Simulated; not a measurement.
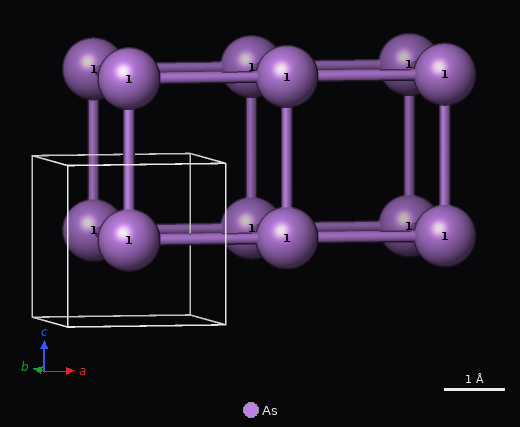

This is a symmetric starting cell of As. A ball-and-stick model of the cell of the calculation, repeated 3 × 2 × 2 with one cell outlined, seen from a free direction.

All numbers below come from DFT PBE, scalar-relativistic, plane waves, PAW. (plane-wave cutoff 420 eV; k-point mesh 16 × 16 × 16; occupations gaussian; smearing width 0.1 eV; no spin polarisation)

Change: All lengths are scaled by +3.3 % (volume +10.1 %), the atoms keeping their fractional coordinates. No relaxation follows. The starting cell wasn't computed here and needn't be at equilibrium, so the pressure needn't be due to the change alone.

**What does the calculation give for the changed structure?**

The pressure is −4.7 GPa (not all of it need come from the change, since the unchanged cell can be under pressure at this level too). All forces vanish by symmetry. Near-neighbour distances before and after: As–As 2.704 → 2.792 Å. The space group stays Pm-3m (No. 221).

The changed structure in the same view:

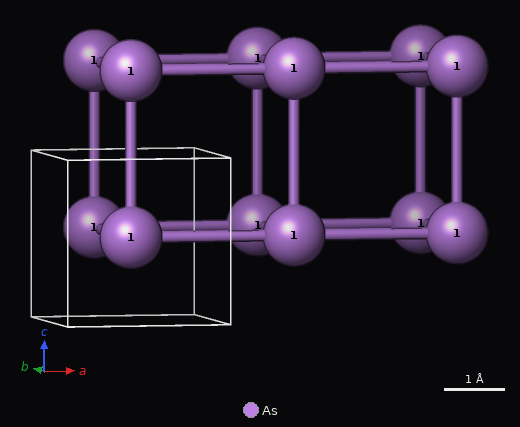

Run time: the PBE single point behind this took 4.5 s of wall time on one thread (processor not recorded). The program was a development build.
